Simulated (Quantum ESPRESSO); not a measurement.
# Sn (P-1) in Quantum ESPRESSO: projected density of states with PBE

Aim: the projected density of states of Sn with PBE.

Program: Quantum ESPRESSO 7.5. These are calculated values, not measurements. Logs are shortened: lines on timing, memory, paths and dates and some standing lists are left out, and cuts for length are marked.

## (1) The structure

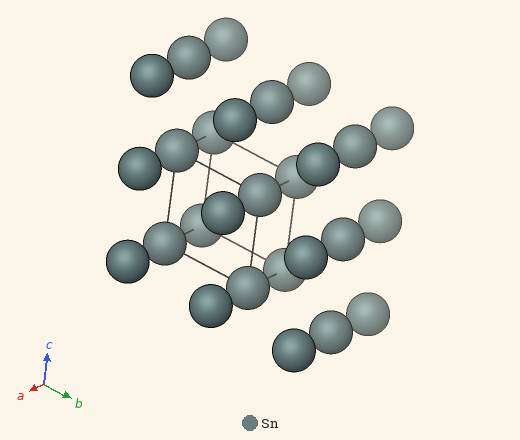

The structure, seen slightly off an axis (tin teal).

This isn't the form of Sn at room conditions, which is tetragonal (white tin).

## (2) Projected density of states, PBE

The input, pw.in:

```
&CONTROL
  calculation = 'scf'
  prefix = 'pwscf'
  outdir = './tmp'
  pseudo_dir = './pseudo'
  tprnfor = .true.
  tstress = .true.
  disk_io = 'low'
/
&SYSTEM
  ibrav = 0
  nat = 1
  ntyp = 1
  ecutwfc = 72
  nbnd = 13
  occupations = 'smearing'
  smearing = 'fd'
  degauss = 0.00367493
/
&ELECTRONS
  conv_thr = 2d-10
  electron_maxstep = 120
  mixing_beta = 0.5
  diago_david_ndim = 4
  diagonalization = 'cg'
/
ATOMIC_SPECIES
Sn   118.7100 Sn.upf
CELL_PARAMETERS angstrom
  -1.8911382700    1.8977927600    1.8732002100
   1.8971113000   -1.9215372200    1.9029177100
   1.8832449900    1.9136439400   -1.8969446700
ATOMIC_POSITIONS crystal
Sn     0.0000000000    0.0000000000    0.0000000000
K_POINTS automatic
10 10 10 0 0 0
```

The input, nscf.in:

```
&CONTROL
  calculation = 'nscf'
  prefix = 'pwscf'
  outdir = './tmp'
  pseudo_dir = './pseudo'
  disk_io = 'low'
/
&SYSTEM
  ibrav = 0
  nat = 1
  ntyp = 1
  ecutwfc = 72
  nbnd = 13
  occupations = 'tetrahedra_opt'
/
&ELECTRONS
  conv_thr = 1d-08
  electron_maxstep = 120
  mixing_beta = 0.5
  diago_david_ndim = 4
  diagonalization = 'cg'
/
ATOMIC_SPECIES
Sn   118.7100 Sn.upf
CELL_PARAMETERS angstrom
  -1.8911382700    1.8977927600    1.8732002100
   1.8971113000   -1.9215372200    1.9029177100
   1.8832449900    1.9136439400   -1.8969446700
ATOMIC_POSITIONS crystal
Sn     0.0000000000    0.0000000000    0.0000000000
K_POINTS automatic
15 15 15 0 0 0
```

The input, projwfc.in:

```
&PROJWFC
  prefix = 'pwscf'
  outdir = './tmp'
  filpdos = 'p'
  Emin = -4
  Emax = 21
  DeltaE = 0.05
/
```

Potentials or basis: unnamed-code NC SR PBE.

Run with:

```bash
> OMP_NUM_THREADS=1 pw.x -in pw.in > pw.out
> OMP_NUM_THREADS=1 pw.x -in nscf.in > nscf.out
> OMP_NUM_THREADS=1 projwfc.x -in projwfc.in > projwfc.out
```

pw.out:

```text
[... set-up lines left out ...]
     Self-consistent Calculation

     iteration #  1     ecut=    72.00 Ry     beta= 0.50
     CG style diagonalization
     c_bands:  1 eigenvalues not converged
     c_bands:  1 eigenvalues not converged
     c_bands:  1 eigenvalues not converged
     c_bands:  1 eigenvalues not converged
     c_bands:  1 eigenvalues not converged
     c_bands:  1 eigenvalues not converged
[... 23 lines left out ...]
     c_bands:  1 eigenvalues not converged
     c_bands:  1 eigenvalues not converged
     ethr =  1.00E-02,  avg # of iterations =  6.4

     Threshold (ethr) on eigenvalues was too large:
     Diagonalizing with lowered threshold

     CG style diagonalization
     c_bands:  4 eigenvalues not converged
     c_bands:  1 eigenvalues not converged
     c_bands:  5 eigenvalues not converged
     c_bands:  4 eigenvalues not converged
     c_bands:  2 eigenvalues not converged
     c_bands:  1 eigenvalues not converged
[... 294 lines left out ...]
     c_bands:  4 eigenvalues not converged
     c_bands:  4 eigenvalues not converged
     ethr =  4.18E-06,  avg # of iterations = 18.2

     total energy              =    -162.27389979 Ry
     estimated scf accuracy    <       0.00295503 Ry

     iteration #  2     ecut=    72.00 Ry     beta= 0.50
     CG style diagonalization
     c_bands:  1 eigenvalues not converged
     c_bands:  1 eigenvalues not converged
     c_bands:  1 eigenvalues not converged
     c_bands:  1 eigenvalues not converged
     c_bands:  1 eigenvalues not converged
     c_bands:  1 eigenvalues not converged
     c_bands:  1 eigenvalues not converged
     c_bands:  1 eigenvalues not converged
     c_bands:  1 eigenvalues not converged
     ethr =  2.11E-05,  avg # of iterations =  3.4

     total energy              =    -162.27561181 Ry
     estimated scf accuracy    <       0.00045148 Ry

     iteration #  3     ecut=    72.00 Ry     beta= 0.50
     CG style diagonalization
     c_bands:  1 eigenvalues not converged
     c_bands:  1 eigenvalues not converged
     c_bands:  1 eigenvalues not converged
     c_bands:  1 eigenvalues not converged
     c_bands:  1 eigenvalues not converged
     c_bands:  1 eigenvalues not converged
[... 42 lines left out ...]
     c_bands:  1 eigenvalues not converged
     c_bands:  1 eigenvalues not converged
     ethr =  3.22E-06,  avg # of iterations =  4.3

     total energy              =    -162.27588457 Ry
     estimated scf accuracy    <       0.00003349 Ry

     iteration #  4     ecut=    72.00 Ry     beta= 0.50
     CG style diagonalization
     c_bands:  1 eigenvalues not converged
     c_bands:  1 eigenvalues not converged
     c_bands:  1 eigenvalues not converged
     c_bands:  1 eigenvalues not converged
     c_bands:  1 eigenvalues not converged
     c_bands:  1 eigenvalues not converged
[... 23 lines left out ...]
     c_bands:  1 eigenvalues not converged
     c_bands:  1 eigenvalues not converged
     ethr =  2.39E-07,  avg # of iterations =  5.2

     total energy              =    -162.27600767 Ry
     estimated scf accuracy    <       0.00001139 Ry

     iteration #  5     ecut=    72.00 Ry     beta= 0.50
     CG style diagonalization
     c_bands:  1 eigenvalues not converged
     c_bands:  1 eigenvalues not converged
     c_bands:  1 eigenvalues not converged
     c_bands:  1 eigenvalues not converged
     c_bands:  1 eigenvalues not converged
     ethr =  8.13E-08,  avg # of iterations =  3.4

     total energy              =    -162.27601309 Ry
     estimated scf accuracy    <       0.00000043 Ry

     iteration #  6     ecut=    72.00 Ry     beta= 0.50
     CG style diagonalization
     c_bands:  1 eigenvalues not converged
     ethr =  3.09E-09,  avg # of iterations =  5.4

     total energy              =    -162.27601571 Ry
     estimated scf accuracy    <       0.00000139 Ry

     iteration #  7     ecut=    72.00 Ry     beta= 0.50
     CG style diagonalization
     ethr =  3.09E-09,  avg # of iterations =  3.0

     total energy              =    -162.27601579 Ry
     estimated scf accuracy    <       0.00000052 Ry

     iteration #  8     ecut=    72.00 Ry     beta= 0.50
     CG style diagonalization
     ethr =  3.09E-09,  avg # of iterations =  3.0

     total energy              =    -162.27601534 Ry
     estimated scf accuracy    <       0.00000055 Ry

     iteration #  9     ecut=    72.00 Ry     beta= 0.50
     CG style diagonalization
     ethr =  3.09E-09,  avg # of iterations =  4.3

     total energy              =    -162.27601618 Ry
     estimated scf accuracy    <       0.00000079 Ry

     iteration # 10     ecut=    72.00 Ry     beta= 0.50
     CG style diagonalization
     ethr =  3.09E-09,  avg # of iterations =  3.0

     total energy              =    -162.27601582 Ry
     estimated scf accuracy    <       0.00000100 Ry

     iteration # 11     ecut=    72.00 Ry     beta= 0.50
     CG style diagonalization
     ethr =  3.09E-09,  avg # of iterations =  3.0

     total energy              =    -162.27601563 Ry
     estimated scf accuracy    <       0.00000047 Ry

     iteration # 12     ecut=    72.00 Ry     beta= 0.50
     CG style diagonalization
     ethr =  3.09E-09,  avg # of iterations =  3.0

     total energy              =    -162.27601549 Ry
     estimated scf accuracy    <       0.00000018 Ry

     iteration # 13     ecut=    72.00 Ry     beta= 0.50
     CG style diagonalization
     ethr =  1.26E-09,  avg # of iterations =  3.7

     total energy              =    -162.27601562 Ry
     estimated scf accuracy    <       0.00000002 Ry

     iteration # 14     ecut=    72.00 Ry     beta= 0.50
     CG style diagonalization
     ethr =  1.27E-10,  avg # of iterations =  4.6

     total energy              =    -162.27601568 Ry
     estimated scf accuracy    <       0.00000002 Ry

     iteration # 15     ecut=    72.00 Ry     beta= 0.50
     CG style diagonalization
     ethr =  1.22E-10,  avg # of iterations =  3.0

     total energy              =    -162.27601567 Ry
     estimated scf accuracy    <       0.00000001 Ry

     iteration # 16     ecut=    72.00 Ry     beta= 0.50
     CG style diagonalization
     ethr =  8.85E-11,  avg # of iterations =  3.5

     total energy              =    -162.27601567 Ry
     estimated scf accuracy    <          1.1E-09 Ry

     iteration # 17     ecut=    72.00 Ry     beta= 0.50
     CG style diagonalization
     ethr =  8.05E-12,  avg # of iterations =  4.6

     total energy              =    -162.27601568 Ry
     estimated scf accuracy    <          5.3E-09 Ry

     iteration # 18     ecut=    72.00 Ry     beta= 0.50
     CG style diagonalization
     ethr =  8.05E-12,  avg # of iterations =  3.5

     total energy              =    -162.27601568 Ry
     estimated scf accuracy    <       0.00000001 Ry

     iteration # 19     ecut=    72.00 Ry     beta= 0.50
     CG style diagonalization
     ethr =  8.05E-12,  avg # of iterations =  3.0

     total energy              =    -162.27601568 Ry
     estimated scf accuracy    <       0.00000001 Ry

     iteration # 20     ecut=    72.00 Ry     beta= 0.50
     CG style diagonalization
     ethr =  8.05E-12,  avg # of iterations =  3.2

     total energy              =    -162.27601567 Ry
     estimated scf accuracy    <          4.2E-09 Ry

     iteration # 21     ecut=    72.00 Ry     beta= 0.50
     CG style diagonalization
     ethr =  8.05E-12,  avg # of iterations =  3.0

     total energy              =    -162.27601567 Ry
     estimated scf accuracy    <          2.3E-09 Ry

     iteration # 22     ecut=    72.00 Ry     beta= 0.50
     CG style diagonalization
     ethr =  8.05E-12,  avg # of iterations =  3.0

     total energy              =    -162.27601567 Ry
     estimated scf accuracy    <          1.9E-09 Ry

     iteration # 23     ecut=    72.00 Ry     beta= 0.50
     CG style diagonalization
     ethr =  8.05E-12,  avg # of iterations =  4.0

     End of self-consistent calculation

     Number of k-points >= 100: set verbosity='high' to print the bands.

     the Fermi energy is    10.9933 ev

!    total energy              =    -162.27601567 Ry
     estimated scf accuracy    <          1.1E-10 Ry
     smearing contrib. (-TS)   =      -0.00053163 Ry
     internal energy E=F+TS    =    -162.27548404 Ry

     The total energy is F=E-TS. E is the sum of the following terms:
     one-electron contribution =     -49.11634331 Ry
     hartree contribution      =      34.76286083 Ry
     xc contribution           =     -48.31053044 Ry
     ewald contribution        =     -99.61147111 Ry

     convergence has been achieved in  23 iterations

     Forces acting on atoms (cartesian axes, Ry/au):

     atom    1 type  1   force =     0.00000000    0.00000000    0.00000000

     Total force =     0.000000     Total SCF correction =     0.000000

     Computing stress (Cartesian axis) and pressure

          total   stress  (Ry/bohr**3)                   (kbar)     P=        6.53
   0.00003430  -0.00000651   0.00000479            5.05       -0.96        0.71
  -0.00000651   0.00006859  -0.00000820           -0.96       10.09       -1.21
   0.00000479  -0.00000820   0.00003023            0.71       -1.21        4.45

=------------------------------------------------------------------------------=
   JOB DONE.
=------------------------------------------------------------------------------=
```

Wall time 16 min (1 thread of Intel Xeon 6975P-C (Granite Rapids), shared host); peak memory 0.64 GiB.

What came out:

```yaml
Free_energy: -2207.8777 eV
Pressure: 0.7 GPa
Band_gap_on_the_k_mesh: none (metal or under the smearing width)
```

Levels at points of the mesh, in eV from the Fermi level:
```tsv
k point	band 3	band 4	band 5	band 6	band 7	band 8	band 9	band 10	band 11	band 12
(0.00, 0.00, 0.00)	-21.53	-21.41	-21.40	-11.05	7.85	8.02	8.10	12.03	12.16	12.24
(0.00, 0.00, -0.50)	-21.42	-21.41	-21.32	-6.37	-4.39	3.64	5.53	7.93	8.38	14.81
(0.00, -0.50, 0.00)	-21.41	-21.41	-21.32	-6.37	-4.38	3.59	5.39	7.89	8.21	15.17
(0.00, -0.50, -0.50)	-21.41	-21.41	-21.33	-6.49	-4.42	3.76	5.56	8.11	8.35	15.04
(-0.50, 0.00, 0.00)	-21.42	-21.41	-21.32	-6.29	-4.37	3.57	5.48	7.91	8.28	14.73
(-0.50, 0.00, -0.50)	-21.41	-21.41	-21.32	-6.32	-4.36	3.53	5.38	7.79	8.24	15.09
(-0.50, -0.50, 0.00)	-21.41	-21.41	-21.32	-6.43	-4.40	3.71	5.55	8.03	8.37	14.91
(-0.50, -0.50, -0.50)	-21.35	-21.34	-21.34	-2.44	-0.57	-0.41	-0.35	3.83	3.90	18.08
```

States per cell in windows of 1 eV (zero at the Fermi level; states under -8 eV left out):
```csv
from (eV),total,Sn#1 p wfc3,Sn#1 s wfc2,Sn#1 d wfc1
-8.0,0.36,0.13,0.23,0.00
-7.0,0.52,0.12,0.39,0.00
-6.0,0.36,0.06,0.30,0.00
-5.0,0.13,0.07,0.06,0.00
-4.0,0.36,0.30,0.05,0.00
-3.0,0.55,0.45,0.09,0.00
-2.0,0.50,0.40,0.09,0.00
-1.0,0.58,0.48,0.08,0.00
0.0,0.59,0.49,0.07,0.00
1.0,0.59,0.50,0.06,0.00
2.0,0.60,0.51,0.05,0.00
3.0,0.63,0.52,0.04,0.00
4.0,0.78,0.60,0.03,0.00
5.0,0.75,0.54,0.02,0.00
6.0,0.34,0.16,0.00,0.00
7.0,0.28,0.06,0.00,0.00
```

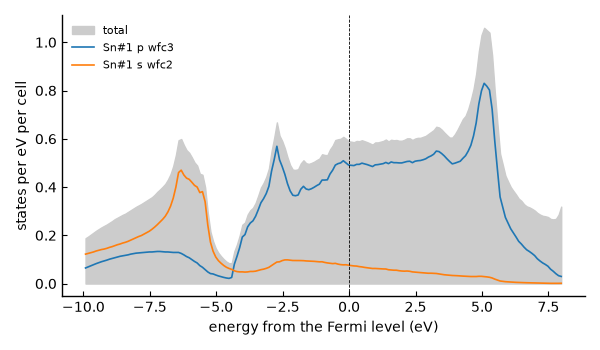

Density of states, up to where the computed bands end.
